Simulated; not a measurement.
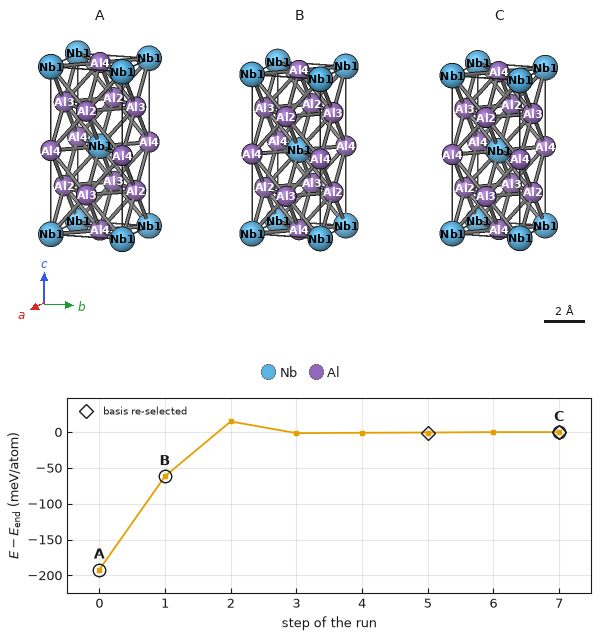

Frames of a relaxation of solid NbAl3 (set up in I4/mmm), marked on the history of the run. The picture is a ball-and-stick view of the conventional cell (2 times the calculation's cell), seen slightly off an axis. Lengths and directions refer to the drawn axes.

The run lets cell and atoms move.

Level of theory: Kohn-Sham DFT of a periodic cell, PBEsol, built-in PAW.

Input file:
```yaml
crystal:
  lattice:
    - [-1.9169829227, 1.9169829227, 4.2924503537]
    - [1.9169829227, -1.9169829227, 4.2924503537]
    - [1.9169829227, 1.9169829227, -4.2924503537]
  atoms:
    - { symbol: Nb, position: [0.0, 0.0, 0.0] }
    - { symbol: Al, position: [0.25, 0.75, 0.5] }
    - { symbol: Al, position: [0.75, 0.25, 0.5] }
    - { symbol: Al, position: [0.5, 0.5, 0.0] }
hamiltonian:
  xc: pbesol
  pseudopotentials: { kind: paw }
kpoints:
  mp_grid: { grid: [10, 10, 10] }
scf:
  occupations: { method: fermi_dirac, width: 0.05 }
output:
  forces: true
  stress: true
  eigenvalues: true
relax:
  f_tol: 0.01
  max_steps: 40
  cell: { stress_tol: 0.05, p_target: 30.0 }
```

Launched with:
```bash
dft run input.yaml --threads 2 --pin off --max-ram 5632MiB --backend cpu --events-out ev --progress --plain --runs-dir out
```

Describe the path.

Answer. Over 5 accepted moves (7 points after the start) the energy rises by 192 meV per atom. With the target pressure of 30 GPa, the enthalpy E + pV changes by −270 meV per atom. All forces vanish by symmetry, so only the cell relaxes. The pressure goes from −0.97 to 30.00 GPa. At 2 points the geometry stayed and the basis and grid were re-selected for the new cell (energy shift of 0.3 meV per atom at most each time). No atom moves by more than 0.005 Å relative to the cell. The drawn cell changes as follows: a = b 3.834 → 3.627 Å (−5.4 %), c 8.585 → 8.091 Å (−5.8 %); the volume changes by −15.6 %. Near-neighbour distances that change, for instance: Nb1–Al2 2.878 → 2.717 Å, Al2–Al4 2.878 → 2.717 Å, Nb1–Al4 2.711 → 2.565 Å, Al2–Al3 2.711 → 2.565 Å. The space group stays I4/mmm (No. 139). Energy changes below include the shifts from bases selected anew. From step 0 to 1: volume −13.3 %, energy +130 meV per atom. From step 1 to 7: volume −2.7 %, energy +61.6 meV per atom.

Run time: the PBEsol cell relaxation behind this (4 atoms in its input) took 25 s of wall time on 2 threads of Arm Neoverse V1, with a peak memory of 0.43 GiB. The host was shared, and the program was a development build.
